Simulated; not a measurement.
# RbCl: Cu interstitial, part 3 of 3

Aim: make a Cu interstitial in a supercell of 32 atoms of RbCl, relax it, in the charges +1, 0, and find its formation energy, moment and surroundings.

DFT PBEsol, scalar-relativistic, plane waves, PAW. The steps go on from the part before.

### 12 Charge +1, second spin start

From the relaxed positions the run starts again with a total moment of 2 μB; the lower of the two states is kept.

Input file input.yaml:

```yaml
crystal:
  lattice:
    - [-6.540294645, 6.540294645, -6.540294645]
    - [6.540294645, -6.540294645, -6.540294645]
    - [-6.540294645, -6.540294645, 6.540294645]
  atoms:
    - { symbol: Rb, position: [0.5106571281, 0.2589640073, 0.2589640073] }
    - { symbol: Rb, position: [0.2589640073, 0.2589640073, 0.5106571281] }
    - { symbol: Rb, position: [0.0016931208, 0.2410359927, 0.75] }
    - { symbol: Rb, position: [0.75, 0.0016931208, 0.2410359927] }
    - { symbol: Rb, position: [0.75, 0.2410359927, 0.0016931208] }
    - { symbol: Rb, position: [0.4983068792, -0.0106571281, 0.4983068792] }
    - { symbol: Rb, position: [0.2410359927, 0.0016931208, 0.75] }
    - { symbol: Rb, position: [0.0016931208, 0.75, 0.2410359927] }
    - { symbol: Rb, position: [1.0341532033, 1.0341532033, 1.0341532033] }
    - { symbol: Rb, position: [0.75, 0.75, 0.4658467967] }
    - { symbol: Rb, position: [0.4658467967, 0.75, 0.75] }
    - { symbol: Rb, position: [0.2589640073, 0.5106571281, 0.2589640073] }
    - { symbol: Rb, position: [0.2410359927, 0.75, 0.0016931208] }
    - { symbol: Rb, position: [-0.0106571281, 0.4983068792, 0.4983068792] }
    - { symbol: Rb, position: [0.75, 0.4658467967, 0.75] }
    - { symbol: Rb, position: [0.4983068792, 0.4983068792, -0.0106571281] }
    - { symbol: Cl, position: [0.75, 0.2370419204, 0.4968637047] }
    - { symbol: Cl, position: [0.4968637047, 0.2370419204, 0.75] }
    - { symbol: Cl, position: [0.2629580796, 0.2629580796, 0.0098217844] }
    - { symbol: Cl, position: [0.0031362953, 0.0031362953, 0.4901782156] }
    - { symbol: Cl, position: [0.0098217844, 0.2629580796, 0.2629580796] }
    - { symbol: Cl, position: [0.75, -0.0434780315, 0.75] }
    - { symbol: Cl, position: [0.4901782156, 0.0031362953, 0.0031362953] }
    - { symbol: Cl, position: [0.2370419204, 0.75, 0.4968637047] }
    - { symbol: Cl, position: [0.2629580796, 0.0098217844, 0.2629580796] }
    - { symbol: Cl, position: [-0.0434780315, 0.75, 0.75] }
    - { symbol: Cl, position: [0.75, 0.75, -0.0434780315] }
    - { symbol: Cl, position: [0.5434780315, 0.5434780315, 0.5434780315] }
    - { symbol: Cl, position: [0.4968637047, 0.75, 0.2370419204] }
    - { symbol: Cl, position: [0.2370419204, 0.4968637047, 0.75] }
    - { symbol: Cl, position: [0.0031362953, 0.4901782156, 0.0031362953] }
    - { symbol: Cl, position: [0.75, 0.4968637047, 0.2370419204] }
    - { symbol: Cu, position: [0.75, 0.75, 0.75], spin: 2.0 }
  host:
    lattice:
      - [0.0, 3.2701473225, 3.2701473225]
      - [3.2701473225, 0.0, 3.2701473225]
      - [3.2701473225, 3.2701473225, 0.0]
    atoms:
      - { symbol: Rb, position: [0.0, 0.0, 0.0] }
      - { symbol: Cl, position: [0.5, 0.5, 0.5] }
total_charge: 1
basis:
  ecutwfc: 420
  xc_grid: 2
kpoints:
  mp_grid: { grid: [2, 2, 2], shift: [0.5, 0.5, 0.5] }
hamiltonian:
  xc: pbesol
scf:
  occupations: { method: gaussian, width: 0.01 }
output:
  forces: true
  stress: false
  eigenvalues: true
  populations: true
  charged_corrections:
    defect_position: [0.75, 0.75, 0.75]
    epsilon: [[5.3665, 0.0, 0.0], [0.0, 5.3665, 0.0], [0.0, 0.0, 5.3665]]
  write_density: true
  write_potential: true
  elf: true
  volumetric_format: npy
magnetization:
  spin_polarized: true
relax:
  adjacent_minimum: "off"
  f_tol: 0.025
  max_steps: 45
```

Started as:

```
> dft run input.yaml --threads 4 --pin off --max-ram 6144MiB --backend cpu --events-out ev --progress --plain --runs-dir out
```

What it wrote, shortened:

```text
Warning: RAYON_NUM_THREADS=4 ignored (pool sized by the plan → 4); use --threads N
[...]
Pseudopotentials: kind: paw
Pseudopotential: Rb, paw, valence charge 9, recommended cutoff 420 eV (normal), Rb.paw
Pseudopotential: Cl, paw, valence charge 7, recommended cutoff 420 eV (normal), Cl.paw
Pseudopotential: Cu, paw, valence charge 19, recommended cutoff 420 eV (normal), Cu.paw
Functional definition: PBEsol
[...]
Crystal: 33 atoms, lattice volume = 1119.056 Å³
[...]
WARN: the starting moments were not kept: the SCF closed with an absolute magnetisation of 2.0e-4 μB, where they sum to 2 μB in size (1 site). That is at most 0.1 of that sum. Measured as dr2_m measures the in/out step, that magnetisation stands 3.9e-9 eV from none, at or under the [...]
Spin contamination: 0.0000 ħ² per cell (⟨S²⟩ above its minimum at these occupations)
[...]
Free energy (F): -75098.257136 eV
[...]
E sigma→0 (E₀):  -75098.257136 eV
Fermi energy:    4.859134 eV
[...]
--- Forces (eV/Å), atoms counted from 1 ---
  atom   1  Rb     0.00193915    -0.00144447     0.00193915
  atom   2  Rb     0.00193915     0.00193915    -0.00144447
  atom   3  Rb     0.00193915    -0.00193915     0.00144447
  atom   4  Rb    -0.00193915     0.00144447     0.00193915
  atom   5  Rb     0.00193915     0.00144447    -0.00193915
  atom   6  Rb    -0.00144447    -0.00193915    -0.00193915
  atom   7  Rb    -0.00193915     0.00193915     0.00144447
  atom   8  Rb     0.00144447    -0.00193915     0.00193915
[...]
```

### 13 The log goes on: Cu interstitial, charge +1, atoms relaxed at the host's cell, started again with a moment of 2 muB

The log, continued, shortened:

```text
  atom  20  Cl     0.00223582     0.00223582    -0.00048753
  atom  21  Cl    -0.00223582    -0.00048753    -0.00223582
  atom  22  Cl    -0.00093100     0.00093100     0.00093100
  atom  23  Cl     0.00223582    -0.00048753     0.00223582
  atom  24  Cl     0.00048753    -0.00223582     0.00223582
  atom  25  Cl    -0.00048753    -0.00223582    -0.00223582
  atom  26  Cl     0.00093100    -0.00093100     0.00093100
[...]
    20     Cl      7.7055     0.0000
    21     Cl      7.6225    -0.0000
    22     Cl      7.7055     0.0000
    23     Cl      7.7055     0.0000
    24     Cl      7.7055     0.0000
    25     Cl      7.6225    -0.0000
    26     Cl      7.6225    -0.0000
    27     Cl      7.6225    -0.0000
    28     Cl      7.7055     0.0000
    29     Cl      7.7055     0.0000
    30     Cl      7.7055     0.0000
    31     Cl      7.7055     0.0000
    32     Cu     18.4370     0.0000
  spilling = 0.004176 (of n_electrons = 274.000000)
```

Wall time 1.7 min (4 threads of Arm Neoverse V1, shared host); peak memory 3.6 GiB.

Relaxation path:

```
step  energy from step 1 (eV/cell)  largest force component (eV/Å)
   1                        0.0000                          0.0022
   2                        0.0000                          0.0022
```

Step 1 is the start. Step 2 solves the same geometry again.

For the maps the cell is shifted so that the defect's site lies at its middle.

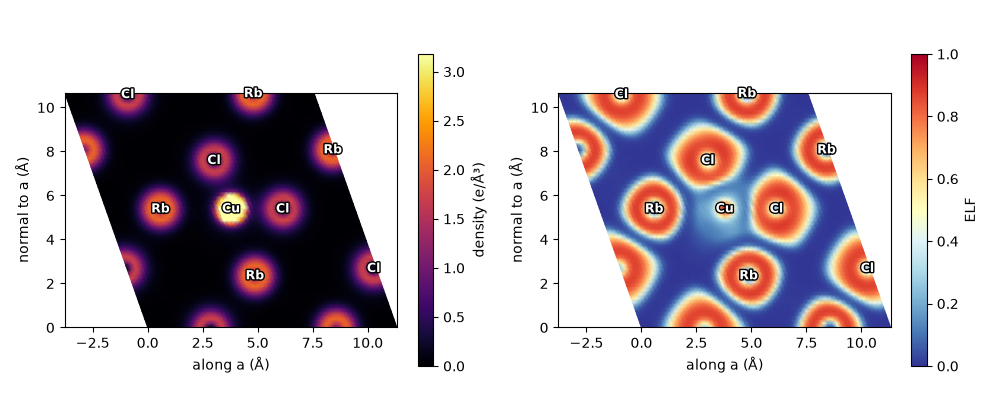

Density (left) and ELF (right) in a lattice plane of the grid's cell (edges 11.33 and 11.33 Å, at 0.504 of the third edge), which holds Rb and Cl and Cu. Only atoms in the plane are labelled; the density scale stops at 3.18 e/Å³. Both are smooth fields of the valence electrons: close to the nuclei they are not physical.

Outside the cores ELF peaks at 0.88 in the shell around Cl, 0.8 Å from Cl.

Both starts end within 3 meV of each other, with 0.00 and 0.00 μB.

### 14 Formation energy and levels

| charge | E(defect cell) - E(host) (eV) | formation energy (eV) | moment over the host's (μB) | largest move (Å) | neighbours |
| --- | --- | --- | --- | --- | --- |
| +1 | -6591.342 | n/a | 0.00 | 0.49 | 4 Cl at 2.34 Å, 4 Rb at 3.22 Å |
| 0 | -6584.971 | 3.80 | 1.00 | 0.24 | 4 Cl at 2.77 Å, 4 Rb at 3.07 Å |

Atoms are taken from and returned to the elements' standard states: Cu -6588.772 eV an atom at this level. The charged cells could not be placed against the host's band edges, so their energies stand uncorrected.

### 15 Outcome

The summary covers parts 1 to 3.

```
                                                                                                       quantity                                                                                                        value
                                                                                      formation energy, neutral                                                                                                      3.80 eV
                                                                                                moment, neutral                                                                                                      1.00 μB
                                                     nearest atoms after relaxation, one image of each, neutral                                                                               4 Cl at 2.77 Å, 4 Rb at 3.07 Å
step 11, run with hubbard.sites [{species: Cu, l: d, u_eff: 3.0}], hubbard.double_counting fll (against step 8)  +4.2 meV/atom; the gap on the mesh goes from 3.26 to 4.12 eV; the largest force goes from 0.00 to 0.09 eV/Å
```

In words: The neutral defect costs 3.80 eV against the elements. The neutral defect changes the cell's moment by 1.00 μB. With 32 host sites the defect feels its images, so energies are good to tenths of an eV at best. A distortion of lower symmetry was not tried. Starting moments were lost in some runs.
